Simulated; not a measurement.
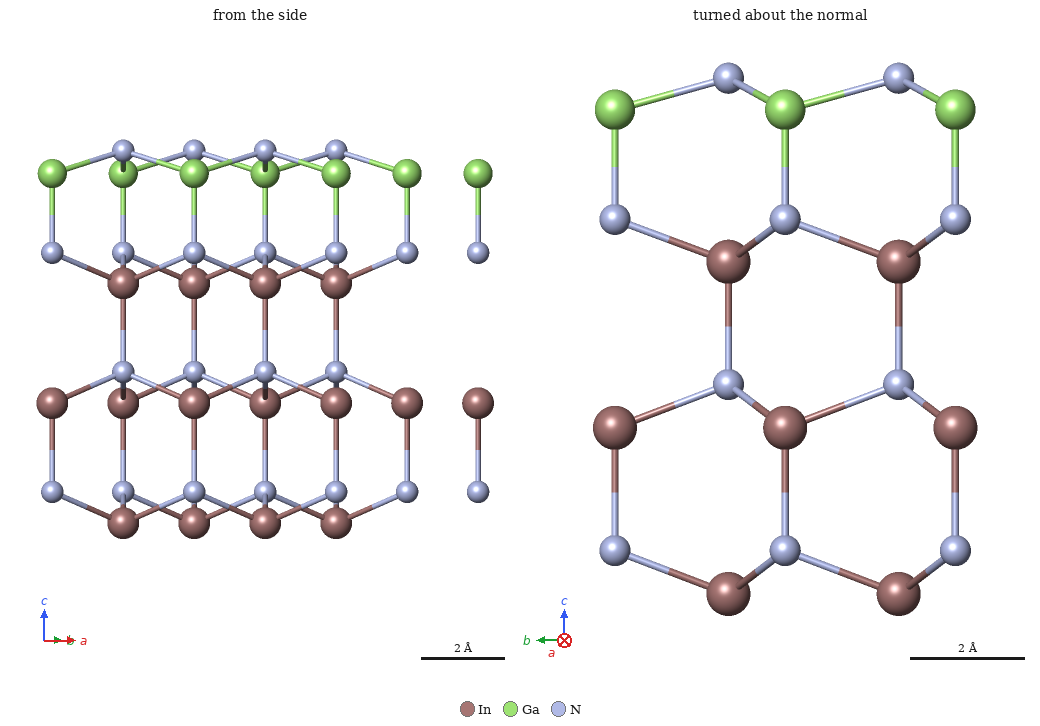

A ball-and-stick picture of a periodic slab, seen from the side and turned about the normal. The surface normal points up in side views; the vacuum is left out. 2×2 cells are drawn in the plane, with atoms at the edges repeated.

The cell holds 3 In, 1 Ga, 4 N.

Q: Which atoms form the outer planes?

A: The top face ends in N, the bottom face in In. The faces differ, so the slab can carry a dipole.

Q: What is its extent along the surface normal?

A: About 9 Å from the lowest to the highest atom.

Source of the structure: a structure listed in the Materials Project. The crystal was then opened or pressed together across a cut. It went into a calculation with the program.

At this level of theory the run's own cell isn't at rest (forces up to 2.0 eV/Å), so its distances can differ from those at equilibrium, the more so the softer the solid.

Timing: the r2SCAN single point behind this (8 atoms in its input) took 22 s on 2 threads of Intel Xeon 6975P-C (Granite Rapids), with a peak memory of 0.9 GiB. The host was shared, so the time is rough. The program was a development build.
